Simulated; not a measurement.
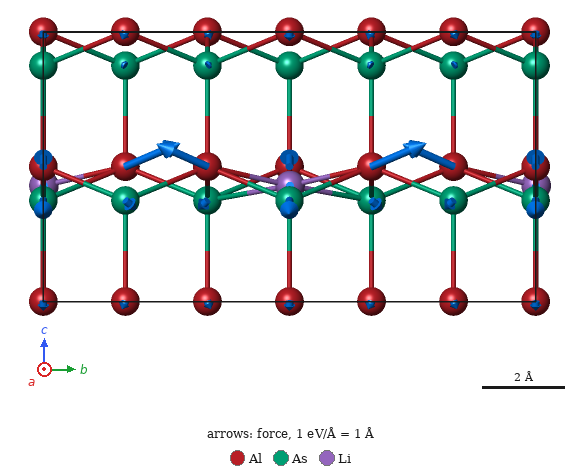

Starting geometry of a defect cell of composition LiAl₆As₆ with the computed forces as blue arrows. The picture is a ball-and-stick view of the conventional cell (2 times the calculation's cell), seen along the a axis. Lengths and directions refer to the drawn axes.

Case: Li interstitial, charge +0, atoms relaxed.

Theory: DFT PBE, scalar-relativistic, plane waves, PAW.

The input:
```yaml
crystal:
  lattice:
    - [0.0, 0.0, 6.6411715153]
    - [6.0624807897, -3.5001749159, 0.0]
    - [0.0, 7.0003498318, 0.0]
  atoms:
    - { symbol: Al, position: [0.0006951204, 0.0, 0.3333333333] }
    - { symbol: Al, position: [0.0006951204, 0.6666666667, 0.6666666667] }
    - { symbol: Al, position: [0.0006951204, 0.3333333333, 1.0] }
    - { symbol: Al, position: [0.5006951204, 0.3333333333, 0.3333333333] }
    - { symbol: Al, position: [0.5006951204, 0.0, 0.6666666667] }
    - { symbol: Al, position: [0.5006951204, 0.6666666667, 1.0] }
    - { symbol: As, position: [0.3753048796, 0.0, 0.3333333333] }
    - { symbol: As, position: [0.3753048796, 0.6666666667, 0.6666666667] }
    - { symbol: As, position: [0.3753048796, 0.3333333333, 1.0] }
    - { symbol: As, position: [0.8753048796, 0.3333333333, 0.3333333333] }
    - { symbol: As, position: [0.8753048796, 0.0, 0.6666666667] }
    - { symbol: As, position: [0.8753048796, 0.6666666667, 1.0] }
    - { symbol: Li, position: [0.4302878087, 0.022994739, 0.0023078597], spin: 1.0 }
basis:
  ecutwfc: 420
  xc_grid: 2
kpoints:
  mp_grid: { grid: [2, 3, 3], shift: [0.5, 0.0, 0.0] }
hamiltonian:
  xc: pbe
scf:
  occupations: { method: gaussian, width: 0.02 }
output:
  forces: true
  stress: false
  eigenvalues: true
  populations: true
  write_density: true
  write_potential: true
  elf: true
  volumetric_format: npy
magnetization:
  spin_polarized: true
relax:
  adjacent_minimum: "off"
  f_tol: 0.02
  max_steps: 60
```

Command:
```bash
dft run input.yaml --threads 4 --pin off --max-ram 8192MiB --backend cpu --events-out ev --progress --plain --runs-dir out
```

Question: Is this structure relaxed? If not, where do the atoms go?

Answer: It isn't relaxed: the largest force vector, on Al4, is 1.63 eV/Å. The final displacements have little in common with the starting forces (cosine between the two patterns 0.15). Li13 moves most: 1.46 Å along −c. Largest moves by element: Li 1.46 Å, As 0.17 Å, Al 0.17 Å. The cell stays as it was. Some distances before and after: As12–Li13 4.446 → 3.068 Å, As11–Li13 4.330 → 3.069 Å, As10–Li13 4.317 → 3.069 Å, Al2–Li13 3.745 → 2.786 Å. Near contacts open: Al4–Li13 (2.30 → 3.09 Å), Al5–Li13 (2.32 → 3.09 Å). Among the angles between lasting bonds that change: Al3–As9–Li13 99.5° → 65.2°, Al1–As7–Li13 98.6° → 65.2°, Al6–As9–Li13 150.9° → 173.0°. The energy falls by 0.973 eV per cell of the calculation in 10 accepted moves (11 points after the start). Largest force component: 1.4 eV/Å at the start, 0.0064 eV/Å at the end. 1 step only repeated the SCF at the same geometry. The run took 2.1 min on 4 threads of Intel(R) Xeon(R) Platinum 8488C (Sapphire Rapids), with other jobs on the host, peak memory 0.87 GiB.

Limits of the set-up: the k-point mesh may be coarse for a cell with partly filled bands; the periodic images lie only 6.6 Å apart, so the values are limited by the cell's size.
